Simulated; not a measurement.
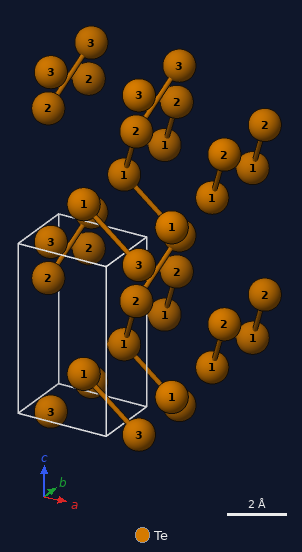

This is a symmetric starting cell of Te. Style: ball-and-stick. Shown: the cell of the calculation, repeated 2 × 2 × 2 with one cell outlined, slightly off an axis.

Method: DFT PBE, scalar-relativistic, plane waves, PAW. (plane-wave cutoff 420 eV; k-point mesh 9 × 9 × 6; occupations gaussian; smearing width 0.05 eV; no spin polarisation)

Change: The cell is strained by −2.6 % along c and +0.4 % across it (volume −1.7 %) and atoms are displaced by 0.10 Å relative to the cell: Te1 0.10 Å along +a. No relaxation follows. The starting cell wasn't computed here and needn't be at equilibrium, so the pressure needn't be due to the change alone.

### What does the calculation give for the changed structure?

Among the bonded contacts that change: Te–Te 2.789 → 2.637 Å. The space group stays P3_121 (No. 152). The pressure is 9.3 GPa (not all of it need come from the change, since the unchanged cell can be under pressure at this level too). The principal stresses (compression positive) are 13.1 GPa along c and 7.4 GPa across it. The largest forces, 2.2 eV/Å, act on Te1, Te2 and Te3; on Te1 it points along −a. The forces point straight back along the displacements (cosine −1.00).

The changed structure in the same view:

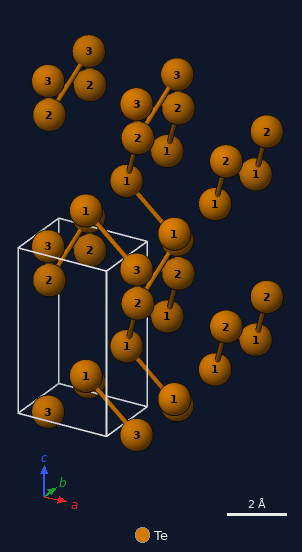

Time and hardware: the PBE single point behind this (3 atoms in its input) took 8.3 s on one thread (processor not recorded). The command was `dft run input.yaml --threads 1 --pin off --max-ram 1331MiB --backend cpu --events-out ev --progress --plain --runs-dir out`. The program was a development build.
